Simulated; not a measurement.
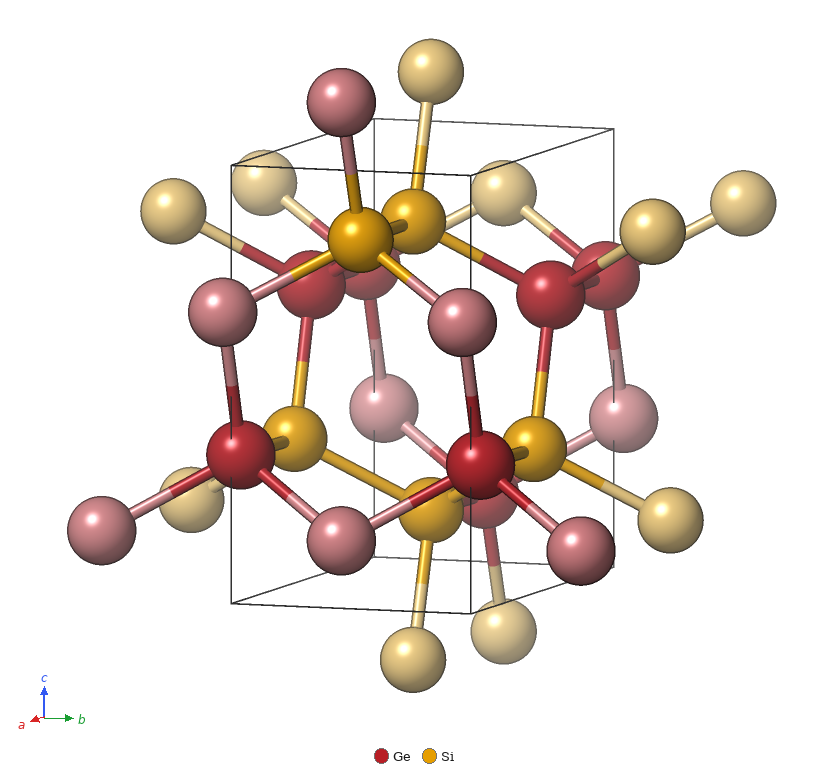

This ball-and-stick model is shown slightly off an axis. Thin lines show the conventional unit cell, with boundary atoms drawn in all their periodic places. Atoms just outside the outline that bond to atoms inside are added, in fainter colours.

- The structure is one of SiGe.
- The structure has Pm (No. 6) symmetry and a primitive monoclinic lattice.
- The cell has 8 atoms, namely 4 Si, 4 Ge.
- From the bonds in the picture, the coordination numbers come out as Si 4 and Ge 4.
- The bonds build a three-dimensional framework.

The initial geometry was a structure listed in the Materials Project, with elements exchanged, so it need not be a known form of the compound. Earlier steps of the study, as a rule a relaxation of our own, may have changed the cell and positions, so they can lie some per cent off the listed ones. It was run through an electronic-structure code as a DFT input.

Time and hardware: the run behind this (8 atoms in its input, 3 SCF iterations) needed 2.2 min of wall time on one thread of Intel Xeon 6975P-C (Granite Rapids), with a peak memory of 0.85 GiB. The host was shared, and the program was a development build.
